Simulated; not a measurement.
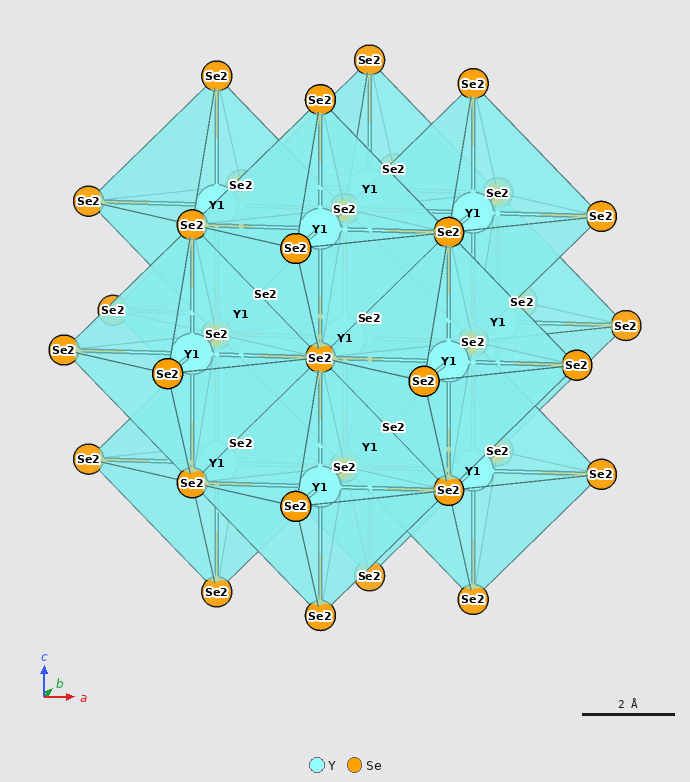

Figure 1. The structure as given in the input (polyhedral view of the cell 4 times as large as that of the calculation, set on its symmetry axes, seen slightly off an axis; polyhedra are completed across the faces of the cell; atoms are numbered from 1 in the order of the input). An atom can appear more than once, as a periodic image.

**YSe: a changed input and its effect**

System: YSe (2 atoms in the cell).
Method of the first run: DFT, LDA, PAW with the program's default frozen-core files, scalar-relativistic; relaxation of cell and atoms, no spin polarisation.

The structure derives from an entry of the Crystallography Open Database. Text and figures count atoms from 1; the logs count them from 0 in places.

## Input file, the first run
```yaml
crystal:
  lattice:
    - [0.0, 2.8515, 2.8515]
    - [2.8515, 0.0, 2.8515]
    - [2.8515, 2.8515, 0.0]
  atoms:
    - { symbol: "Y", position: [0.5, 0.5, 0.5] }
    - { symbol: Se, position: [0.0, 0.0, 0.0] }
kpoints:
  mp_grid: { grid: [14, 14, 14] }
scf:
  occupations: { method: fermi_dirac, width: 0.1 }
hamiltonian:
  xc: lda
  pseudopotentials: { kind: paw }
relax:
  f_tol: 0.002
  max_steps: 80
  cell: {}
output:
  forces: true
  stress: true
```

Command:
```bash
dft run input.yaml --threads 1 --pin off --max-ram 2560MiB --backend cpu --events-out ev --progress --plain --runs-dir out
```

Hardware: 1 thread of Arm Neoverse V2, 24 GiB of memory available, shared host.

## Output, shortened to warnings, some set-up lines, iterations and results (the first run)
```
Basis set: ecut = 420 eV, 893 PW (Γ)
Symmetry: 48 space group operations
k-points: 104 of 2744
Initial density: superposition of atomic densities (neutral atoms: chi_scale 0, normalization atom), corrected by the library's trained network
[...]
SCF iter   1: F=—  HF=-9132.655107 eV  |F-HF|=—  |Δ(HF+E_count)|=         —  Δρ=5.21e-3  dr2=4.03e-3  ethr=1.77e-3  ⟨swp⟩=5.7  Hψ=19579  notcnv=0  defer=1
SCF iter   2: F=—  HF=-9132.653605 eV  |F-HF|=—  |Δ(HF+E_count)|=   1.50e-3  Δρ=2.85e-3  dr2=1.28e-3  ethr=1.49e-5  ⟨swp⟩=1.7  Hψ=3325  notcnv=0  defer=1
SCF iter   3: F=—  HF=-9132.653379 eV  |F-HF|=—  |Δ(HF+E_count)|=   2.26e-4  Δρ=3.94e-4  dr2=4.88e-5  ethr=4.75e-6  ⟨swp⟩=3.0  Hψ=3495  notcnv=0  defer=1
SCF iter   4: F=—  HF=-9132.653375 eV  |F-HF|=—  |Δ(HF+E_count)|=   3.93e-6  Δρ=9.88e-5  dr2=6.88e-6  ethr=1.81e-7  ⟨swp⟩=2.0  Hψ=3517  notcnv=0  defer=1
SCF iter   5: F=—  HF=-9132.653369 eV  |F-HF|=—  |Δ(HF+E_count)|=   6.16e-6  Δρ=4.61e-5  dr2=9.28e-7  ethr=2.55e-8  ⟨swp⟩=2.0  Hψ=3576  notcnv=0  defer=1
[... 29 lines ...]
SCF iter   4: F=—  HF=-9132.666045 eV  |F-HF|=—  |Δ(HF+E_count)|=   2.44e-9  Δρ=1.21e-6  dr2=7.45e-10  ethr=2.28e-11  ⟨swp⟩=2.0  Hψ=3342  notcnv=0
SCF iter   5: F=—  HF=-9132.666045 eV  |F-HF|=—  |Δ(HF+E_count)|=  1.04e-10  Δρ=2.98e-7  dr2=4.60e-11  ethr=2.76e-12  ⟨swp⟩=2.1  Hψ=3409  notcnv=0
SCF iter   6: F=-9132.666045 eV  HF=-9132.666045 eV  |F-HF|=1.82e-12  |Δ(HF+E_count)|=  7.28e-12  Δρ=4.18e-8  dr2=8.18e-13  ethr=1.00e-12  ⟨swp⟩=5.0  Hψ=7485  notcnv=0
SCF 5 converged in 6 iterations: F = -9132.666045 eV  dr2 = 8.18e-13
relax step   5: F+E_penalty+E_count = -9132.66604457 eV  Δ(F+E_penalty+E_count) = +1.490e-4 eV  max|allowed force component| = 4.510e-29 eV/Å  Δτ_max = 0.0000 Å  P = +0.012 …
basis re-selected at this cell: Δ(F+E_penalty+E_count) = +1.490e-4 eV, ΔP = +0.001 GPa vs the last step (what re-selecting the basis moved, of the pressure what is left beyond the Pulay correction that the steps carried, after the strain that the cell walked since its last selection, with what the …
SCF converged after 6 iterations
Free energy (F): -9132.666045 eV
Harris-Foulkes:  -9132.666045 eV  (|F-HF|=1.82e-12)
Internal energy: -9132.633837 eV  (E = F + TS)
E sigma→0 (E₀):  -9132.649941 eV
Entropy (-TS):   -0.032208 eV (-16.104 meV/atom)
Fermi energy:    13.197603 eV
--- Per-component energies (eV) ---
  E_band       = -422.274102
  E_kinetic    = 430.503327
  E_local      = -2837.541570  (includes V_loc(G=0)·N_el)
  E_nonlocal   = -535.862179
  E_hartree    = 1332.257389
  E_xc         = -278.658045
  E_vxc        = -301.459330  (∫ρ·V_xc dr)
  E_paw        = -4551.117804  (= ΣΔE_a)
  E_vpaw       = 157.571513  (= ΣTr[D̂ρ^β])
  E_aug_tail   = -0.000593  (compensation charges beyond the density's cutoff)
  E_ewald      = -2694.761309
  E_core_change = 2.546948  (= ΣΔE_core)
  E_smearing   = -0.032208  (= −TS)
  E_closure    = 0.000000  (closes the sum)
  Σ components = -9132.666045   (vs F -9132.666045, Δ=0.00e0)
--- Forces (eV/Å), atoms counted from 1 ---
  atom   1  Y      0.00000000    -0.00000000     0.00000000
  atom   2  Se    -0.00000000     0.00000000    -0.00000000
  max |Σ_I F_I| component: 8.65e-29 eV/Å
--- Stress (GPa, compression-positive) ---
        0.012152      -0.000000      -0.000000
       -0.000000       0.012152      -0.000000
       -0.000000      -0.000000       0.012152
  P = ⅓ Tr σ = 0.0122 GPa (0.122 kbar)
--- Relaxed structure (4 steps of the walk, 3 accepted, 1 SCFs on fresh bases) ---
  F+E_penalty+E_count = -9132.66604457 eV   max|allowed force component| = 4.510e-29 eV/Å   (the final SCF, on the basis selected at the relaxed cell)
  cell:  # Å, volume = 44.9236 Å³
    - [-5.095372032895589e-34, 2.821510423878028, 2.821510423878028]
    - [2.821510423878028, -5.604909236185147e-34, 2.821510423878028]
    - [2.821510423878028, 2.821510423878028, -5.604909236185148e-34]
  atoms:
    - { symbol: Y, position: [0.49999999999999994, 0.49999999999999994, 0.49999999999999994] }
    - { symbol: Se, position: [5.502936499609774e-47, -3.711282755550778e-47, -6.526738639072057e-47] }
```

The input of the second run differs as follows (lines with − go, lines with + come):
```diff
-  mp_grid: { grid: [14, 14, 14] }
+  mp_grid: { grid: [5, 5, 5] }
-  occupations: { method: fermi_dirac, width: 0.1 }
+  occupations: { method: tetrahedron_uncorrected }
```

How does the second run compare with the first run?

The energy of the second run (smearing taken to zero) is 104.0 meV per atom higher, the joint effect of these numerical settings. The volume per atom goes from 22.46 to 22.70 Å³. The number of SCF iterations is the same. The irreducible k-points go from 104 to 10. On the same kind of shared host the second run took about 0.14 times as long.

## Output, shortened to warnings, some set-up lines, iterations and results (the second run)
```
Warning: relax: with tetrahedron occupations the Hellmann–Feynman forces and the energy need not agree along the walk (scf.occupations.method in the input reference, under Limitations); prefer a smearing scheme for the relaxation and re-run the relaxed geometry with tetrahedron occupations for the final energies/DOS
Basis set: ecut = 420 eV, 893 PW (Γ)
Symmetry: 48 space group operations
k-points: 10 of 125
Initial density: superposition of atomic densities (neutral atoms: chi_scale 0, normalization atom), corrected by the library's trained network
[...]
SCF iter   1: F=—  HF=-9132.438632 eV  |F-HF|=—  |Δ(HF+E_count)|=         —  Δρ=5.34e-3  dr2=4.38e-3  ethr=1.77e-3  ⟨swp⟩=5.8  Hψ=836  notcnv=0
SCF iter   2: F=—  HF=-9132.436644 eV  |F-HF|=—  |Δ(HF+E_count)|=   1.99e-3  Δρ=2.95e-3  dr2=1.51e-3  ethr=1.62e-5  ⟨swp⟩=2.0  Hψ=311  notcnv=0
SCF iter   3: F=—  HF=-9132.436318 eV  |F-HF|=—  |Δ(HF+E_count)|=   3.26e-4  Δρ=3.83e-4  dr2=5.01e-5  ethr=5.60e-6  ⟨swp⟩=2.0  Hψ=310  notcnv=0
SCF iter   4: F=—  HF=-9132.436311 eV  |F-HF|=—  |Δ(HF+E_count)|=   6.92e-6  Δρ=1.15e-4  dr2=5.55e-6  ethr=1.86e-7  ⟨swp⟩=2.0  Hψ=213  notcnv=0
SCF iter   5: F=—  HF=-9132.436310 eV  |F-HF|=—  |Δ(HF+E_count)|=   1.10e-6  Δρ=1.97e-5  dr2=2.76e-7  ethr=2.05e-8  ⟨swp⟩=3.0  Hψ=360  notcnv=0
[... 29 lines ...]
SCF iter   3: F=—  HF=-9132.441959 eV  |F-HF|=—  |Δ(HF+E_count)|=   3.03e-9  Δρ=3.39e-6  dr2=1.58e-9  ethr=2.49e-11  ⟨swp⟩=2.0  Hψ=209  notcnv=0
SCF iter   4: F=—  HF=-9132.441959 eV  |F-HF|=—  |Δ(HF+E_count)|=  1.46e-11  Δρ=3.65e-7  dr2=4.38e-11  ethr=5.84e-12  ⟨swp⟩=2.0  Hψ=211  notcnv=0
SCF iter   5: F=-9132.441959 eV  HF=-9132.441959 eV  |F-HF|=3.64e-12  |Δ(HF+E_count)|=  3.64e-12  Δρ=6.38e-8  dr2=2.51e-12  ethr=1.00e-12  ⟨swp⟩=5.0  Hψ=693  notcnv=0
SCF 5 converged in 5 iterations: F = -9132.441959 eV  dr2 = 2.51e-12
relax step   5: F+E_penalty+E_count = -9132.44195865 eV  Δ(F+E_penalty+E_count) = +6.109e-5 eV  max|allowed force component| = 4.339e-30 eV/Å  Δτ_max = 0.0000 Å  P = +0.004 …
basis re-selected at this cell: Δ(F+E_penalty+E_count) = +6.109e-5 eV, ΔP = +0.001 GPa vs the last step (what re-selecting the basis moved, of the pressure what is left beyond the Pulay correction that the steps carried, after the strain that the cell walked since its last selection, with what the …
SCF converged after 5 iterations
Free energy (F): -9132.441959 eV
Harris-Foulkes:  -9132.441959 eV  (|F-HF|=3.64e-12)
Internal energy: -9132.439139 eV  (E = F + TS)
E sigma→0 (E₀):  -9132.441959 eV
Entropy (-TS):   -0.002820 eV (-1.410 meV/atom)
Fermi energy:    13.115877 eV
--- Per-component energies (eV) ---
  E_band       = -426.017960
  E_kinetic    = 430.336423
  E_local      = -2852.269562  (includes V_loc(G=0)·N_el)
  E_nonlocal   = -535.852845
  E_hartree    = 1337.717640
  E_xc         = -278.489496
  E_vxc        = -301.236584  (∫ρ·V_xc dr)
  E_paw        = -4551.111902  (= ΣΔE_a)
  E_vpaw       = 157.569961  (= ΣTr[D̂ρ^β])
  E_aug_tail   = -0.000583  (compensation charges beyond the density's cutoff)
  E_ewald      = -2685.315762
  E_core_change = 2.546948  (= ΣΔE_core)
  E_smearing   = -0.002820  (= −TS)
  E_closure    = -0.000000  (closes the sum)
  Σ components = -9132.441959   (vs F -9132.441959, Δ=0.00e0)
--- Forces (eV/Å), atoms counted from 1 ---
  atom   1  Y      0.00000000    -0.00000000    -0.00000000
  atom   2  Se     0.00000000    -0.00000000     0.00000000
  max |Σ_I F_I| component: 1.63e-29 eV/Å
--- Stress (GPa, compression-positive) ---
        0.004207       0.000000      -0.000000
        0.000000       0.004207       0.000000
       -0.000000       0.000000       0.004207
  P = ⅓ Tr σ = 0.0042 GPa (0.042 kbar)
--- Relaxed structure (4 steps of the walk, 3 accepted, 1 SCFs on fresh bases) ---
  F+E_penalty+E_count = -9132.44195865 eV   max|allowed force component| = 4.339e-30 eV/Å   (the final SCF, on the basis selected at the relaxed cell)
  cell:  # Å, volume = 45.3994 Å³
    - [1.9362413725003242e-33, 2.8314350331290195, 2.8314350331290195]
    - [2.8314350331290195, 3.8215290246716894e-34, 2.8314350331290195]
    - [2.8314350331290195, 2.8314350331290195, -3.3119918213821344e-34]
  atoms:
    - { symbol: Y, position: [0.5, 0.5, 0.5] }
    - { symbol: Se, position: [6.150311387599841e-47, -7.04613825962934e-47, -6.391264820813133e-47] }
```

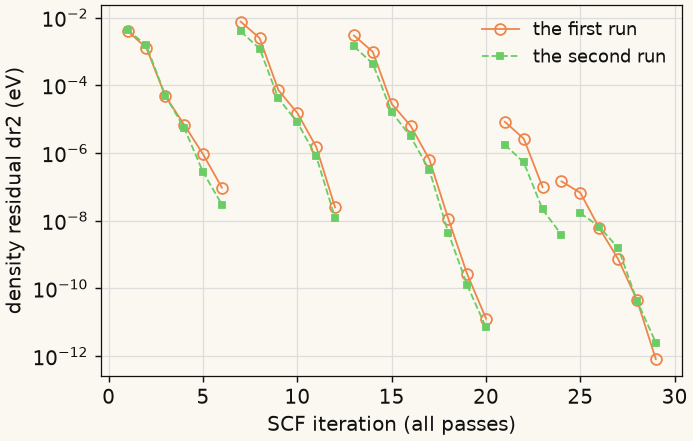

Figure 2. Convergence of the two runs: density residual dr2 against the SCF iteration. A break in a curve parts two SCF passes. The first run takes 29 iterations in all, and the second run takes 29.

## The two runs side by side

| quantity | the first run | the second run |
| --- | --- | --- |
| outcome | converged | converged |
| free energy per atom (eV) | −4566.3330 | −4566.2210 |
| energy per atom, smearing taken to zero (eV) | −4566.3250 | −4566.2210 |
| pressure (GPa) | 0.01 | 0.00 |
| volume per atom (Å³) | 22.46 | 22.70 |
| largest force (eV/Å) | 0.000 | 0.000 |
| SCF iterations | 29 | 29 |
| irreducible k-points | 104 | 10 |
| wall time (shared host) | 19 s | 2.6 s |

For the second run: These settings are looser than, or depart from, a standard set-up, so the numbers are not reference values for this system.
